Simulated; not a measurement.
Structure data:

```cif
data_structure
_symmetry_space_group_name_H-M 'P 1'
_symmetry_Int_Tables_number 1
_cell_length_a 3.2669
_cell_length_b 3.2669
_cell_length_c 10.7188
_cell_angle_alpha 90.000
_cell_angle_beta 90.000
_cell_angle_gamma 120.000
_cell_volume 99.07
loop_
_atom_site_label
_atom_site_type_symbol
_atom_site_fract_x
_atom_site_fract_y
_atom_site_fract_z
_atom_site_occupancy
In1 In 0.00000 0.00000 0.99818 1
Ga1 Ga 0.66667 0.33333 0.25949 1
Ga2 Ga 0.66667 0.33333 0.73771 1
Ga3 Ga 0.00000 0.00000 0.49846 1
N1 N 0.66667 0.33333 0.08010 1
N2 N 0.66667 0.33333 0.55597 1
N3 N 0.00000 0.00000 0.31678 1
N4 N 0.00000 0.00000 0.79511 1
```

Question: Say what kind of structure these coordinates give.

Answer: Formula: InGa$_{3}$N$_{4}$. Its lattice is primitive hexagonal, its space group P3m1 (No. 156). Counting shared atoms by their share gives 1 In, 3 Ga, 4 N, or 8 atoms. Each In atom has four N in a distorted tetrahedral arrangement at 2.08 to 2.18 Å around it. The neighbours of Ga are four N in a tetrahedral arrangement at 1.92 to 1.98 Å. Taking every contact within bonding distance, one finds N 4. The bonds build a three-dimensional framework.

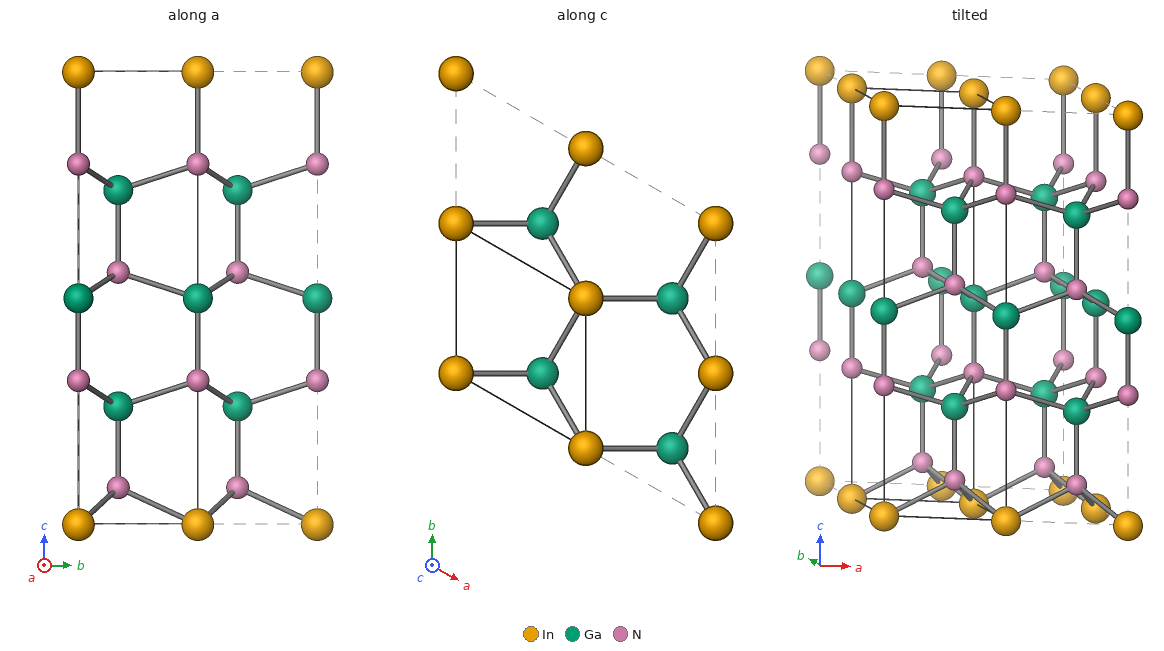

The image is a ball-and-stick drawing of a crystal, viewed along the a axis, along the c axis and slightly off an axis. The solid box is one conventional unit cell, and 2×2×1 cells are shown.

The model was built from a structure listed in the Materials Project. Earlier steps of the study, as a rule a relaxation of our own, may have changed the cell and positions, so they can lie some per cent off the listed ones. The program was used for an electronic-structure calculation on it.

The run behind this (8 atoms in its input, 2 SCF iterations) took 14 s (wall time) on 2 threads of Intel Xeon 6975P-C (Granite Rapids), with a peak memory of 0.72 GiB. Command: `dft run input.yaml --threads 2 --pin off --max-ram 5120MiB --backend cpu --events-out ev --progress --plain --runs-dir out`. The host was shared, so the time is rough. The program was a development build.
